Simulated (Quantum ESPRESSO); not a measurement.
## Electronic-structure run, with input and output: SnPt (part 2 of 2)

Continued. System: SnPt (P6₃/mmc, 4 atoms in the cell). Method: Kohn-Sham DFT of a periodic cell, PBEsol, GBRV 1.5 PBEsol, no spin polarisation (Quantum ESPRESSO 7.5); cutoff 925.19 eV, 8×8×5 k-mesh, fermi-dirac of 0.05 eV. The structure derives from an entry of the Crystallography Open Database.

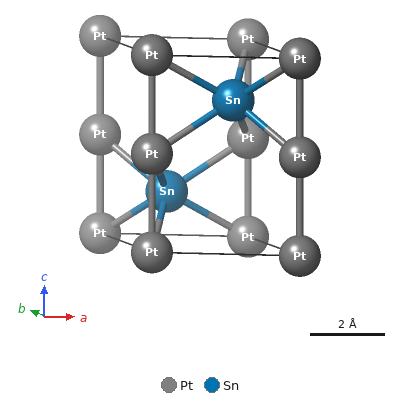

The structure as given in the input (ball-and-stick view of the cell of the calculation, seen slightly off an axis). An atom can appear more than once, as a periodic image.

## Log, continued
```
   -37.2150 -36.9574 -36.9551 -36.9264 -36.9251 -36.9036  -5.4941  -5.4861
    -5.4786  -5.4276  -5.4211  -5.4128  -5.4094  -5.4075  -5.4019  -5.4014
     7.0120   7.7860   9.0427  10.6113  10.7189  11.4674  12.6882  12.7025
    13.1714  13.6584  13.9201  13.9939  14.1005  14.1684  14.5251  17.1038
    18.6948  21.2048  21.7657  22.2273  22.5910  23.0321  27.5912  27.6057

          k = 0.0000-0.5959 0.1556 (  5084 PWs)   bands (ev):

   -37.1857 -36.9544 -36.9523 -36.9339 -36.9294 -36.9279  -5.4921  -5.4815
    -5.4715  -5.4379  -5.4267  -5.4229  -5.4096  -5.4058  -5.3981  -5.3940
     7.1822   7.8036   9.2203  10.7835  10.8821  11.1401  12.7438  12.7705
    12.8856  13.2184  13.4103  13.6407  13.7833  13.9229  15.5476  17.8145
    19.2339  20.3234  20.9528  21.4064  24.6374  24.7212  27.3951  27.9112

          k = 0.0000-0.5959 0.3113 (  5054 PWs)   bands (ev):

   -37.1087 -37.0125 -36.9467 -36.9448 -36.9371 -36.9355  -5.4827  -5.4682
    -5.4639  -5.4520  -5.4484  -5.4310  -5.4025  -5.4013  -5.3969  -5.3924
     7.5420   7.7755   9.7058  10.4079  11.2807  11.4299  12.0411  12.3730
    12.8968  12.9350  13.1106  13.1795  13.4013  13.5262  16.9201  18.5016
    19.0100  19.8274  21.1043  21.8984  25.0588  25.2052  27.1460  27.7596

          k = 0.1290 0.2235 0.0000 (  5058 PWs)   bands (ev):

   -37.2153 -36.9556 -36.9548 -36.9251 -36.9246 -36.9036  -5.4968  -5.4818
    -5.4537  -5.4463  -5.4336  -5.4229  -5.4214  -5.4139  -5.4079  -5.4014
     5.1673   8.6029  10.1810  10.4947  10.6709  11.4019  11.8720  12.0858
    12.4089  12.9312  14.0082  14.0781  14.9300  16.2975  16.9045  19.6406
    20.2081  20.5853  21.7152  22.3538  22.4801  23.9194  24.5120  25.3616

          k = 0.1290 0.2235 0.1556 (  5054 PWs)   bands (ev):

   -37.1860 -36.9527 -36.9520 -36.9339 -36.9280 -36.9275  -5.4898  -5.4816
    -5.4591  -5.4431  -5.4357  -5.4226  -5.4189  -5.4146  -5.4096  -5.4044
     5.3949   8.0770  10.4144  10.4822  10.8326  11.5896  11.8402  12.2776
    12.5179  12.7739  13.5037  13.6145  15.5632  16.4020  17.2031  18.9811
    19.1648  21.3699  21.5047  22.3020  22.8820  23.7110  25.0859  25.4758

          k = 0.1290 0.2235 0.3113 (  5062 PWs)   bands (ev):

   -37.1089 -37.0126 -36.9451 -36.9444 -36.9357 -36.9351  -5.4781  -5.4719
    -5.4694  -5.4510  -5.4321  -5.4251  -5.4159  -5.4143  -5.4130  -5.4081
     6.0444   7.0161  10.7134  11.1283  11.3481  11.4756  11.7429  12.3434
    12.4514  12.4962  12.8635  12.9469  16.5300  16.7699  17.7556  18.0523
    18.5873  20.2704  21.9285  22.2278  23.1616  23.7833  25.1059  25.4492

          k = 0.1290 0.3725 0.0000 (  5062 PWs)   bands (ev):

   -37.2151 -36.9565 -36.9551 -36.9258 -36.9250 -36.9036  -5.5000  -5.4715
    -5.4618  -5.4443  -5.4343  -5.4240  -5.4134  -5.4045  -5.4024  -5.4005
     5.9534   8.1617   9.9100  10.6148  11.0436  11.2702  12.1277  12.2126
    13.0081  13.1342  13.4472  13.9643  14.0783  15.2016  16.2559  18.7209
    19.3877  20.2723  20.8337  22.0518  23.6903  24.0454  24.9459  27.3002

          k = 0.1290 0.3725 0.1556 (  5060 PWs)   bands (ev):

   -37.1858 -36.9536 -36.9523 -36.9339 -36.9287 -36.9279  -5.4927  -5.4754
    -5.4615  -5.4493  -5.4285  -5.4234  -5.4138  -5.4084  -5.4025  -5.4009
     6.1631   8.0047  10.1654  10.7231  10.7919  11.2467  11.9035  12.3382
    12.9852  13.1535  13.2370  13.5411  14.2611  15.6579  16.3347  17.9216
    18.8434  20.6227  21.8271  22.5626  23.4544  24.1548  25.0415  27.1650

          k = 0.1290 0.3725 0.3113 (  5065 PWs)   bands (ev):

   -37.1088 -37.0126 -36.9459 -36.9447 -36.9364 -36.9354  -5.4799  -5.4746
    -5.4681  -5.4461  -5.4375  -5.4230  -5.4145  -5.4087  -5.4038  -5.3998
     6.7311   7.4621  10.4948  10.5566  11.2806  11.4527  11.7051  12.4179
    12.5132  12.6871  12.8866  13.0344  14.8532  15.6647  16.4993  17.5405
    19.0238  21.0130  21.6969  22.3095  24.1186  24.8668  25.5024  26.3970

          k = 0.1290 0.5214 0.0000 (  5076 PWs)   bands (ev):

   -37.2150 -36.9571 -36.9554 -36.9263 -36.9252 -36.9036  -5.5068  -5.4711
    -5.4708  -5.4341  -5.4321  -5.4186  -5.4086  -5.4014  -5.3986  -5.3985
     6.9214   7.8669   9.2147  10.5560  10.7367  11.5961  12.4152  12.6510
    12.6987  13.4647  13.9374  13.9788  14.0804  14.3855  15.0994  17.7681
    18.5956  20.3315  20.5551  21.7643  24.1057  25.1094  25.8661  27.7129

          k = 0.1290 0.5214 0.1556 (  5070 PWs)   bands (ev):

   -37.1857 -36.9542 -36.9525 -36.9339 -36.9292 -36.9281  -5.4991  -5.4734
    -5.4645  -5.4467  -5.4264  -5.4199  -5.4089  -5.4055  -5.4019  -5.3939
     7.0905   7.8647   9.4189  10.6767  10.8554  11.3332  12.3118  12.6146
    12.7554  13.1584  13.4032  13.6233  13.9571  14.7316  15.0900  18.2378
    18.6318  19.5863  21.8659  22.7777  22.9701  25.9039  26.3877  27.5136

          k = 0.1290 0.5214 0.3113 (  5060 PWs)   bands (ev):

   -37.1087 -37.0125 -36.9465 -36.9450 -36.9369 -36.9356  -5.4813  -5.4695
    -5.4664  -5.4474  -5.4417  -5.4267  -5.4111  -5.4037  -5.3976  -5.3941
     7.4706   7.7737   9.9257  10.4965  11.2563  11.3687  11.8986  12.3577
    12.6727  12.8290  12.9278  13.1595  13.8084  14.1249  16.0989  17.2371
    19.8672  21.0928  21.6377  22.1824  24.9158  25.3113  25.8677  26.7203

          k = 0.2580 0.4470 0.0000 (  5068 PWs)   bands (ev):

   -37.2150 -36.9568 -36.9557 -36.9261 -36.9254 -36.9036  -5.5133  -5.4591
    -5.4544  -5.4488  -5.4428  -5.4248  -5.4053  -5.4016  -5.3973  -5.3931
     6.8477   7.9303   9.4062  10.5084  10.7796  11.9678  12.0164  12.0737
    12.7074  13.4458  13.7871  13.9632  14.0536  14.5380  15.8782  18.3148
    18.9076  18.9254  19.7338  23.0498  23.7804  25.3970  27.1151  27.6262

          k = 0.2580 0.4470 0.1556 (  5076 PWs)   bands (ev):

   -37.1857 -36.9539 -36.9528 -36.9339 -36.9290 -36.9283  -5.5031  -5.4647
    -5.4616  -5.4491  -5.4288  -5.4241  -5.4076  -5.4040  -5.3990  -5.3981
     7.0166   7.9092   9.6477  10.6409  10.7916  11.6923  11.7484  12.3426
    12.7590  13.1885  13.4180  13.7228  13.9500  14.7710  15.6985  17.2150
    18.6041  20.4218  21.4768  23.0939  24.0855  25.0539  25.3823  28.0781

          k = 0.2580 0.4470 0.3113 (  5064 PWs)   bands (ev):

   -37.1087 -37.0125 -36.9462 -36.9452 -36.9367 -36.9359  -5.4793  -5.4726
    -5.4668  -5.4404  -5.4347  -5.4200  -5.4175  -5.4145  -5.3977  -5.3961
     7.4110   7.7648  10.2038  10.6196  11.0561  11.4261  11.6939  12.3821
    12.4699  12.7692  12.9190  13.1623  14.1697  14.8100  15.4374  16.2158
    20.1992  22.0526  22.8621  23.0450  23.8792  24.6586  25.3985  26.2649

          k = 0.2580 0.5959 0.0000 (  5086 PWs)   bands (ev):

   -37.2149 -36.9568 -36.9560 -36.9261 -36.9256 -36.9036  -5.5196  -5.4565
    -5.4554  -5.4436  -5.4385  -5.4331  -5.4018  -5.3990  -5.3968  -5.3893
     7.5983   7.7906   8.8534  10.4775  10.6002  11.7893  11.9212  12.3288
    12.9656  13.5310  13.6309  13.9727  14.0362  14.8543  15.8005  17.5084
    18.1971  18.9302  19.5608  23.1345  25.3469  25.7909  26.4804  27.6816

          k = 0.2580 0.5959 0.1556 (  5076 PWs)   bands (ev):

   -37.1857 -36.9539 -36.9531 -36.9338 -36.9290 -36.9285  -5.5079  -5.4630
    -5.4594  -5.4450  -5.4315  -5.4245  -5.4049  -5.4034  -5.3985  -5.3950
     7.6834   7.8195   9.1612  10.5624  10.6859  11.8113  11.8970  12.2515
    12.9294  13.2152  13.2837  13.8759  14.0533  14.3669  15.2546  16.7563
    19.2516  19.6542  21.1639  23.2265  25.1055  25.5215  26.4992  27.4349

          k = 0.2580 0.5959 0.3113 (  5067 PWs)   bands (ev):

   -37.1087 -37.0125 -36.9462 -36.9456 -36.9367 -36.9362  -5.4779  -5.4682
    -5.4682  -5.4393  -5.4317  -5.4244  -5.4167  -5.4150  -5.3959  -5.3954
     7.8172   7.8593  10.0522  10.6655  10.9064  11.5258  11.9388  12.1366
    12.4055  12.7873  12.8499  13.0239  14.1030  14.4936  15.0344  15.7671
    21.2573  21.6148  22.9757  23.2483  24.2859  25.2903  25.6136  25.9493

     the Fermi energy is    16.0540 ev

!    total energy              =    -739.12246131 Ry
     estimated scf accuracy    <          6.2E-10 Ry
     smearing contrib. (-TS)   =      -0.00055550 Ry
     internal energy E=F+TS    =    -739.12190581 Ry

     The total energy is F=E-TS. E is the sum of the following terms:
     one-electron contribution =    -186.48354996 Ry
     hartree contribution      =     140.12414443 Ry
     xc contribution           =    -198.77626547 Ry
     ewald contribution        =    -493.98623481 Ry

     convergence has been achieved in  11 iterations

     negative rho (up, down):  3.458E-01 0.000E+00

     Forces acting on atoms (cartesian axes, Ry/au):

     atom    1 type  1   force =     0.00000000   -0.00000000    0.00000000
     atom    2 type  1   force =     0.00000000   -0.00000000    0.00000000
     atom    3 type  2   force =    -0.00000000   -0.00000000    0.00000000
     atom    4 type  2   force =     0.00000000   -0.00000000   -0.00000000

     Total force =     0.000000     Total SCF correction =     0.000000

     Computing stress (Cartesian axis) and pressure

     negative rho (up, down):  3.458E-01 0.000E+00
          total   stress  (Ry/bohr**3)                   (kbar)     P=       11.01
   0.00009583   0.00000000   0.00000000           14.10        0.00        0.00
   0.00000000   0.00009583   0.00000000            0.00       14.10        0.00
   0.00000000   0.00000000   0.00003280            0.00        0.00        4.83

=------------------------------------------------------------------------------=
   JOB DONE.
=------------------------------------------------------------------------------=
```

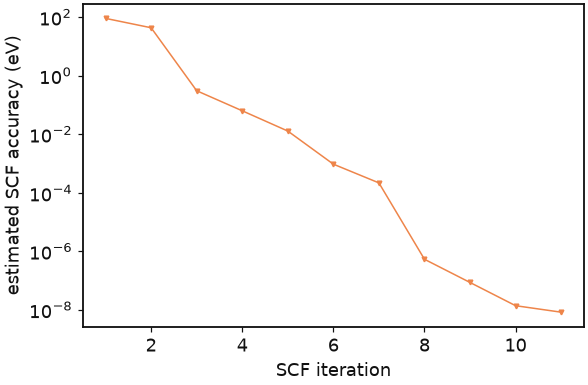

Convergence of the self-consistent field: estimated SCF accuracy against the iteration. The field takes 11 iterations in all.

The run was set up as follows.

## The input
```
&CONTROL
  calculation = 'scf'
  prefix = 'pwscf'
  outdir = './tmp'
  pseudo_dir = './pseudo'
  tprnfor = .true.
  tstress = .true.
  disk_io = 'low'
/
&SYSTEM
  ibrav = 0
  celldm(1) = 8
  nat = 4
  ntyp = 2
  ecutwfc = 68
  ecutrho = 544
  nbnd = 40
  occupations = 'smearing'
  smearing = 'fd'
  degauss = 0.00367493
/
&ELECTRONS
  conv_thr = 8d-10
  electron_maxstep = 120
  mixing_beta = 0.5
/
ATOMIC_SPECIES
Pt   195.0840 pt_pbesol_v1.4.uspp.F.UPF
Sn   118.7100 sn_pbesol_v1.4.uspp.F.UPF
CELL_PARAMETERS alat
  0.9688153409425   0.0000000000000   0.0000000000000
 -0.4844076704713   0.8390186968367   0.0000000000000
  0.0000000000000   0.0000000000000   1.2851318726283
ATOMIC_POSITIONS crystal
Pt     0.0000000000    0.0000000000    0.5000000000
Pt     0.0000000000    0.0000000000    0.0000000000
Sn     0.6666666667    0.3333333333    0.7500000000
Sn     0.3333333333    0.6666666667    0.2500000000
K_POINTS automatic
8 8 5 0 0 0
```

## File bands.in
```
&CONTROL
  calculation = 'bands'
  prefix = 'pwscf'
  outdir = './tmp'
  pseudo_dir = './pseudo'
  disk_io = 'low'
  verbosity = 'high'
/
&SYSTEM
  ibrav = 0
  celldm(1) = 8
  nat = 4
  ntyp = 2
  ecutwfc = 68
  ecutrho = 544
  nbnd = 40
  occupations = 'smearing'
  smearing = 'fd'
  degauss = 0.00367493
/
&ELECTRONS
  conv_thr = 1d-08
  electron_maxstep = 120
  mixing_beta = 0.5
  diago_full_acc = .true.
  startingwfc = 'random'
/
ATOMIC_SPECIES
Pt   195.0840 pt_pbesol_v1.4.uspp.F.UPF
Sn   118.7100 sn_pbesol_v1.4.uspp.F.UPF
CELL_PARAMETERS alat
  0.9688153409425   0.0000000000000   0.0000000000000
 -0.4844076704713   0.8390186968367   0.0000000000000
  0.0000000000000   0.0000000000000   1.2851318726283
ATOMIC_POSITIONS crystal
Pt     0.0000000000    0.0000000000    0.5000000000
Pt     0.0000000000    0.0000000000    0.0000000000
Sn     0.6666666667    0.3333333333    0.7500000000
Sn     0.3333333333    0.6666666667    0.2500000000
K_POINTS crystal
60
 0.0000000000  0.0000000000  0.0000000000 1
 0.0714285714  0.0000000000  0.0000000000 1
 0.1428571429  0.0000000000  0.0000000000 1
 0.2142857143  0.0000000000  0.0000000000 1
 0.2857142857  0.0000000000  0.0000000000 1
 0.3571428571  0.0000000000  0.0000000000 1
 0.4285714286  0.0000000000  0.0000000000 1
 0.5000000000  0.0000000000  0.0000000000 1
 0.4583333333  0.0833333333  0.0000000000 1
 0.4166666667  0.1666666667  0.0000000000 1
 0.3750000000  0.2500000000  0.0000000000 1
 0.3333333333  0.3333333333  0.0000000000 1
 0.2962962963  0.2962962963  0.0000000000 1
 0.2592592593  0.2592592593  0.0000000000 1
 0.2222222222  0.2222222222  0.0000000000 1
 0.1851851852  0.1851851852  0.0000000000 1
 0.1481481481  0.1481481481  0.0000000000 1
 0.1111111111  0.1111111111  0.0000000000 1
 0.0740740741  0.0740740741  0.0000000000 1
 0.0370370370  0.0370370370  0.0000000000 1
 0.0000000000  0.0000000000  0.0000000000 1
 0.0000000000  0.0000000000  0.1000000000 1
 0.0000000000  0.0000000000  0.2000000000 1
 0.0000000000  0.0000000000  0.3000000000 1
 0.0000000000  0.0000000000  0.4000000000 1
 0.0000000000  0.0000000000  0.5000000000 1
 0.0625000000  0.0000000000  0.5000000000 1
 0.1250000000  0.0000000000  0.5000000000 1
 0.1875000000  0.0000000000  0.5000000000 1
 0.2500000000  0.0000000000  0.5000000000 1
 0.3125000000  0.0000000000  0.5000000000 1
 0.3750000000  0.0000000000  0.5000000000 1
 0.4375000000  0.0000000000  0.5000000000 1
 0.5000000000  0.0000000000  0.5000000000 1
 0.4583333333  0.0833333333  0.5000000000 1
 0.4166666667  0.1666666667  0.5000000000 1
 0.3750000000  0.2500000000  0.5000000000 1
 0.3333333333  0.3333333333  0.5000000000 1
 0.3000000000  0.3000000000  0.5000000000 1
 0.2666666667  0.2666666667  0.5000000000 1
 0.2333333333  0.2333333333  0.5000000000 1
 0.2000000000  0.2000000000  0.5000000000 1
 0.1666666667  0.1666666667  0.5000000000 1
 0.1333333333  0.1333333333  0.5000000000 1
 0.1000000000  0.1000000000  0.5000000000 1
 0.0666666667  0.0666666667  0.5000000000 1
 0.0333333333  0.0333333333  0.5000000000 1
 0.0000000000  0.0000000000  0.5000000000 1
 0.5000000000  0.0000000000  0.5000000000 1
 0.5000000000  0.0000000000  0.4000000000 1
 0.5000000000  0.0000000000  0.3000000000 1
 0.5000000000  0.0000000000  0.2000000000 1
 0.5000000000  0.0000000000  0.1000000000 1
 0.5000000000  0.0000000000  0.0000000000 1
 0.3333333333  0.3333333333  0.0000000000 1
 0.3333333333  0.3333333333  0.1000000000 1
 0.3333333333  0.3333333333  0.2000000000 1
 0.3333333333  0.3333333333  0.3000000000 1
 0.3333333333  0.3333333333  0.4000000000 1
 0.3333333333  0.3333333333  0.5000000000 1
```

Command:
```bash
OMP_NUM_THREADS=1 mpirun -n 2 pw.x -nk 2 -in pw.in > pw.out
OMP_NUM_THREADS=1 mpirun -n 2 pw.x -nk 2 -in bands.in > bands.out
```

## Summary

```tsv
quantity	value
outcome	converged
space group (tolerance 0.01 Å)	P6₃/mmc (194)
electrons treated	60
free energy	−10056.2734 eV
Fermi energy	16.054 eV
gap on the k-point mesh	none (metallic)
pressure	1.10 GPa
largest force (length of the vector)	under 0.001 eV/Å
hardware	2 threads of Arm Neoverse V2, 24 GiB of memory available, shared host
wall time	3.9 min (CPU time 7.7 min)
peak memory	0.62 GiB
```

Notes on the run: negative rho. Spin–orbit coupling is left out, which matters for Pt.
